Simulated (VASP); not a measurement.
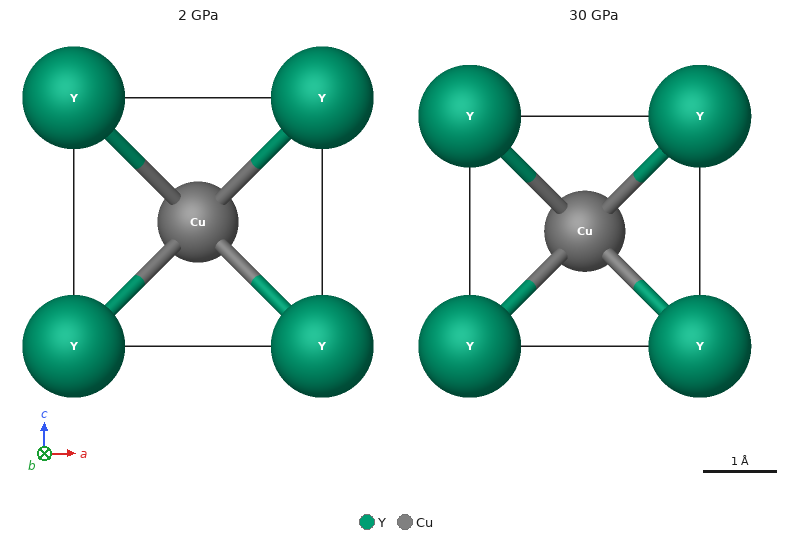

A crystal of YCu (set up in Pm-3m), relaxed (cell and atoms) at several target pressures. The picture shows the first and the last member. The picture is a ball-and-stick view of the cell of the calculation, seen along the b axis.

Computed with VASP 6.6.1: PBE, VASP PAW PBE potentials, recommended. Settings: plane-wave cutoff 600 eV; k-point mesh 8 × 8 × 8; occupations fermi-dirac; smearing width 0.05 eV; no spin polarisation.

| pressure (GPa) | volume (Å³/atom) | a (Å) |
| --- | --- | --- |
| 2 | 20.529 | 3.450 |
| 5 | ? | ? |
| 10 | 18.803 | 3.350 |
| 20 | 17.354 | 3.262 |
| 30 | 16.300 | 3.195 |

Question: Estimate the missing row from the others, and compare with the calculation.

Answer: A parabola through three neighbouring rows (2, 10, 20) gives, with Lagrange weights, (0.5208)(20.529) + (0.5625)(18.803) + (−0.0833)(17.354) = 19.823 Å³/atom. The calculation gives 19.796 Å³/atom (a = 3.408 Å). The estimate is 0.027 Å³/atom too high. From the first member to the last: Y–Y 3.450 → 3.195 Å, Cu–Y 2.988 → 2.767 Å.

The whole series:

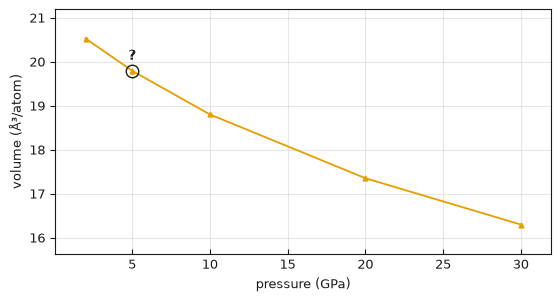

Time and hardware: 5 timed runs behind this (PBE cell relaxation; inputs of 2 atoms) took 68 s to 4 min of wall time each (median 2.5 min), on one MPI rank of Intel Xeon Platinum 8488C (Sapphire Rapids). Launch command: `mpirun -np 1 vasp_std > vasp.out`. The hosts were shared with other jobs.
